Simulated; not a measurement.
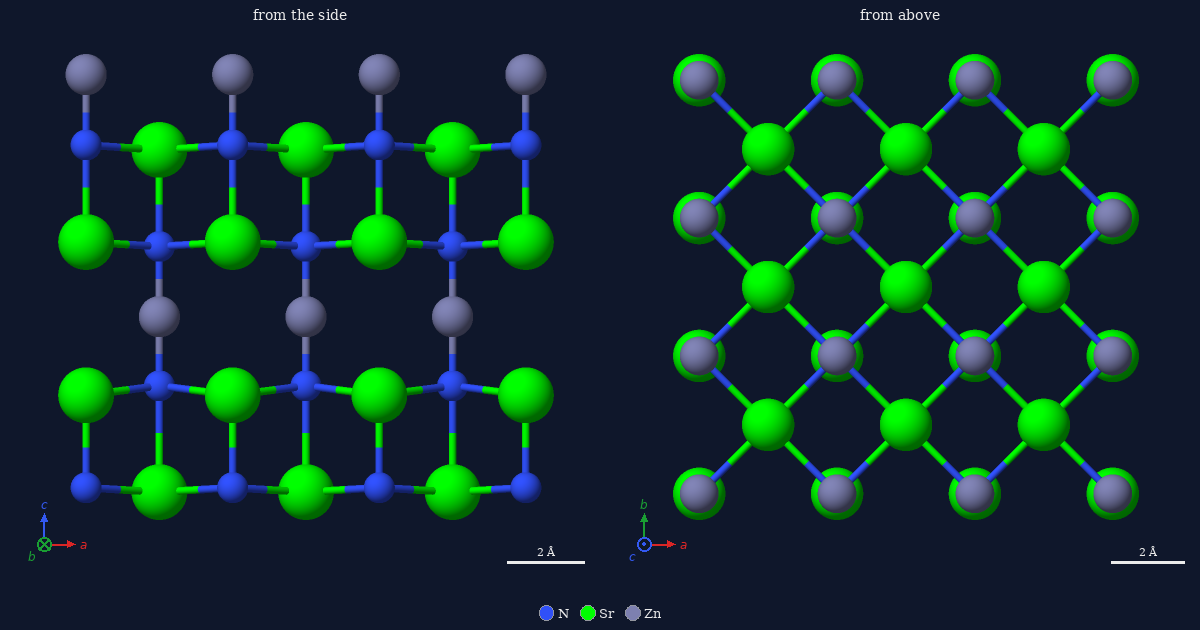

A ball-and-stick picture of a periodic slab, seen from the side and from above. The surface normal points up in side views; the vacuum is left out. 3×3 cells are drawn in the plane, with atoms at the edges repeated.

The cell holds 4 Sr, 2 Zn, 4 N. The slab was cut from bulk Sr2ZnN2 (I4/mmm).

Which elements lie outermost on each side?

The top face ends in Zn, the bottom face in N and Sr. The faces differ, so the slab can carry a dipole.

How thick is it?

About 11 Å from the lowest to the highest atom.

What is the stacking of atomic planes, top to bottom?

Six planes: Zn / SrN / SrN / Zn / SrN / SrN.

Name the surface by its Miller indices.

(0 0 1).

The calculation used DFT PBEsol, scalar-relativistic, plane waves, PAW, with plane waves up to 420 eV, a 7×7×1 k-point grid, Gaussian smearing of 0.05 eV, no spin polarisation.

Predict the work functions of both surfaces.

4.51 eV at the top and 3.64 eV at the bottom.

Provenance: a structure based on an entry of the Crystallography Open Database, from which, or from its relaxed cell, a slab was cut. The atoms were relaxed in a fixed cell with DFT PBEsol, scalar-relativistic, plane waves, PAW.

Timing: the PBEsol relaxation behind this (10 atoms in its input) took 5.2 min on one thread (processor not recorded). The program was a development build.
